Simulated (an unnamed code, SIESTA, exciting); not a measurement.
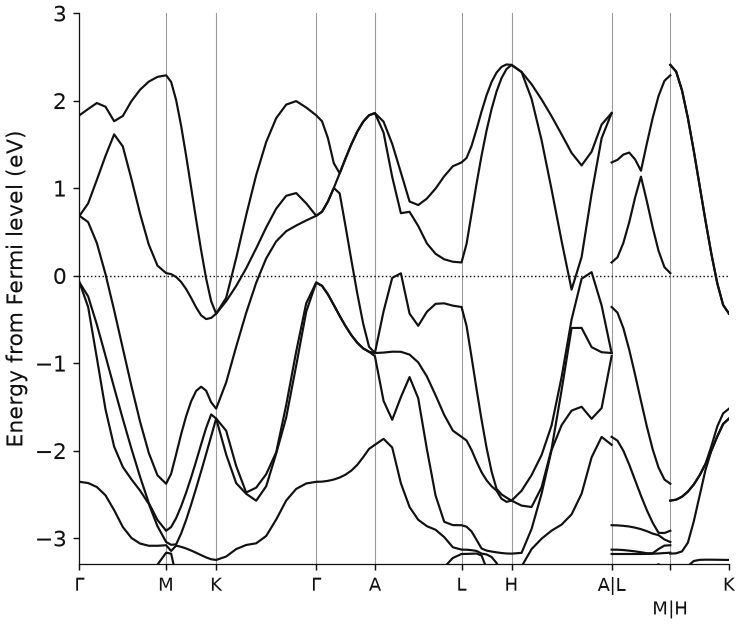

Band structure. Energies are counted from the Fermi level.

Q: Which system does the plot belong to?
A. LaSb, space group P4/mmm, 2 atoms in the cell (a = 4.170 Å, c = 3.504 Å (tetragonal axes)); LDA
B. rocksalt TiC, space group Fm-3m (No. 225), 2 atoms in the primitive cell (cubic a = 4.331 Å); vdW-DF-cx
C. CdI2-type PdTe2, space group P-3m1, 3 atoms in the cell, relaxed with r2SCAN+rVV10 (a = 4.054 Å, c = 5.183 Å (hexagonal axes)); PBE

A: C. A metal: bands cross the Fermi level along this path. A hexagonal (primitive) lattice: the path Γ–M–K–Γ–A–L–H–A|L–M|H–K runs through the special points of its Brillouin zone.

Method: PBE, unnamed-code PAW set, no spin polarisation, no spin-orbit coupling, 12×12×6 k mesh, 420 eV cutoff, Fermi-Dirac smearing of 0.02 eV (unnamed code).

Spin-orbit coupling is left out, which matters for Te. The cell was built by a generator and needn't be a form met in nature. Bands are joined in order of energy, so crossings between the computed points show as kinks or gaps.
